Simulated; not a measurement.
# Ga2AsP: what the electrons do

Space group R3m. The cell comes from a database of computed structures, not from a measurement.

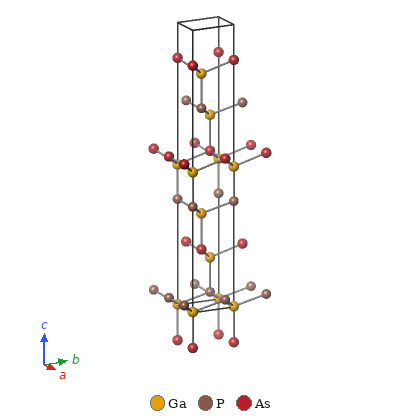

The conventional cell.

Input

```
crystal:
  lattice:
    - [-1.965109438, 3.4036693891, 0.0]
    - [-3.930218876, 0.0, 0.0]
    - [-1.965109438, 1.134556463, 6.4172648725]
  atoms:
    - { symbol: Ga, position: [0.0024443, 0.0024443, 0.9926671] }
    - { symbol: Ga, position: [0.49750896, 0.49750896, 0.50747312] }
    - { symbol: P, position: [0.37498022, 0.37498022, 0.87505934] }
    - { symbol: As, position: [0.87506653, 0.87506653, 0.37480041] }
basis:
  ecutwfc: 500
  fft_grid_basis: typed
kpoints:
  mp_grid: { grid: [12, 12, 10] }
hamiltonian:
  xc: pbesol
  pseudopotentials: { kind: paw }
scf:
  occupations: { method: gaussian, width: 0.05 }
output:
  forces: true
  stress: true
  eigenvalues: true
  bader: true
  write_density: true
  volumetric_format: npy
  elf: true
```

Run with:

```sh
dft run input.yaml --threads 2 --pin off --max-ram 4096MiB --backend cpu --events-out ev --progress --plain --runs-dir out
```

The picture shows the conventional cell (a = 3.93 Å, b = 3.93 Å, c = 19.25 Å, α = 90.00°, β = 90.00°, γ = 120.00°).

Theory: DFT PBEsol, scalar-relativistic, plane waves, PAW.

Core electrons are frozen (PAW), so the maps are meaningful between the atoms, not at the nuclei.

Part 1: Bonding charge

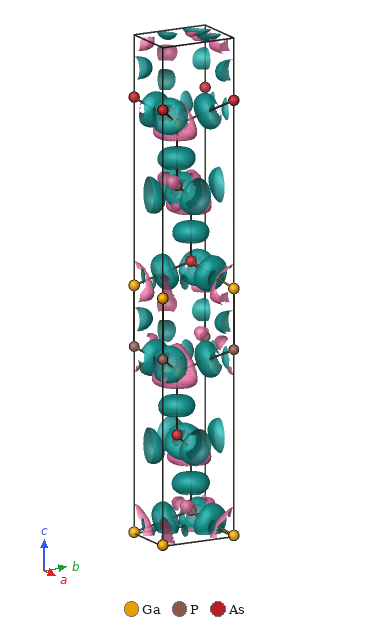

Deformation density (self-consistent density less superposed neutral spherical atoms): teal surfaces at +0.04 and pink ones at −0.04 e/Å³, in the conventional cell seen slightly off an axis (the regions close to the nuclei are left out). Cores are masked to 0.8 Å (Ga), 0.8 Å (P) and 0.8 Å (As).

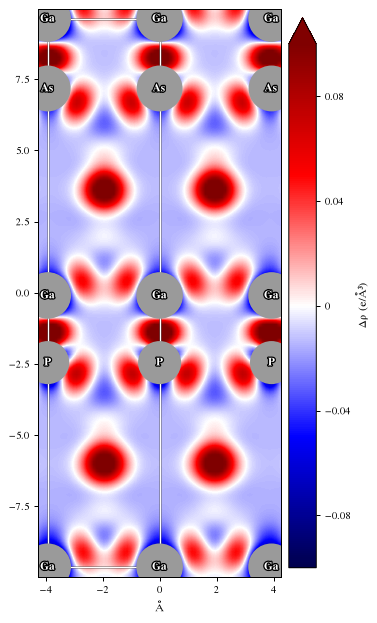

Second picture: a map on the (100) plane of the conventional cell, with grey discs over the atomic cores.

> What does the deformation density say about the bonding?

Ga–P (2.36 Å): Δρ is +0.15 e/Å³ at the midpoint, with a peak of 0.16 e/Å³ 1.0 Å from P: charge gathers in the bond, as in covalent bonding. As–Ga (2.42 Å): Δρ is +0.14 e/Å³ at the midpoint, with a peak of 0.14 e/Å³ 1.1 Å from As: covalent bond charge. Over the whole cell, outside the masked cores, the largest gain, 0.16 e/Å³, lies 1.0 Å from a phosphorus nucleus and 1.4 Å from a gallium one, and the largest loss lies at the edge of the masked core of P. In all about 0.24 e an atom is rearranged against the free atoms. Bader charges: Ga +0.69 to +0.77, P −0.79 and As −0.67 e.

Part 2: Change of volume

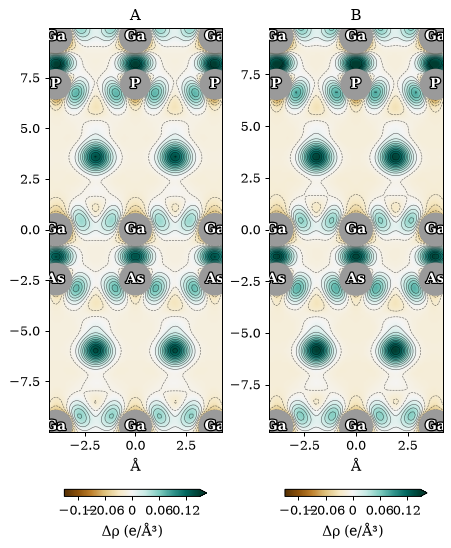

Ga2AsP: deformation density on the (100) plane of the conventional cell at two volumes, with the same fractional coordinates and one colour scale. Grey discs cover the cores. Panel B has 94 % of the volume of panel A.

> What changes between the database cell and the scaled one?

From A to B, Ga–P goes from 2.36 to 2.31 Å, and Δρ at its midpoint from +0.15 to +0.16 e/Å³.
From A to B, As–Ga goes from 2.42 to 2.37 Å, and Δρ at its midpoint from +0.14 to +0.15 e/Å³.
The pressure is −0.4 GPa in A and 4.9 GPa in B.
Bader charges in A: Ga +0.69 to +0.77, P −0.79 and As −0.67 e; in B: Ga +0.69 to +0.77, P −0.80 and As −0.67 e.
The rearranged charge is 0.24 e an atom in A and 0.24 e in B.

Part 3: Holes and electrons

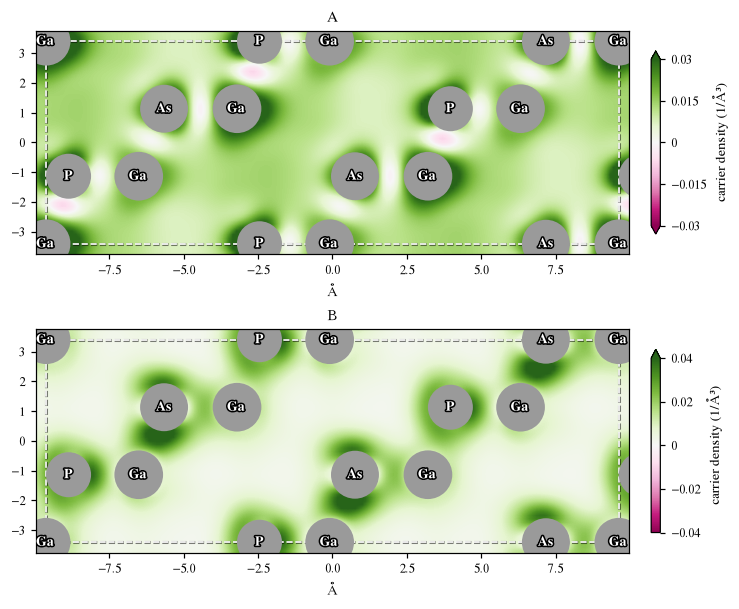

Ga2AsP, doped once with holes and once with electrons (0.1 e in the calculation's cell of 4 atoms, uniform background, atoms fixed). Each panel shows the carrier's density (positive where it sits) on the (110) plane of the conventional cell; grey discs cover the cores. Cores are masked to 0.8 Å (Ga), 0.8 Å (P) and 0.8 Å (As).

> Tell the hole from the electron.

A is the electron: outside the cores it is densest at the edge of the masked core of P; it divides as Ga about 40 %, P about 30 % and As about 30 %. B is the hole: outside the cores it is densest 0.9 Å from an arsenic nucleus and 1.5 Å from a gallium one; it divides as As about 40 %, P about 30 % and Ga about 30 %. Shares are sums over atomic cells sized by the Bader volumes, which fill 40 % (Ga), 30 % (P) and 30 % (As) of the cell, so only an excess over these marks a preference; they are shares of the net change, screening included, and the band-edge orbitals themselves can be more concentrated.

Part 4: Putting it together

Charge passes from Ga (Pauling electronegativity 1.81, the largest loss an atom) to P (2.19, the largest gain), the direction that the scale predicts; the Bader charges fall short of whole formal charges, as they usually do. The two pressures give a mean stiffness −ΔP/Δln V of about 86 GPa over this range, with the atoms held at their fractional positions.

Run times: 2.8 min (base cell), 2.5 min (scaled cell), 2.7 min (electron) and 2.4 min (hole), on 2 threads of Arm Neoverse N1, with other jobs on the host.
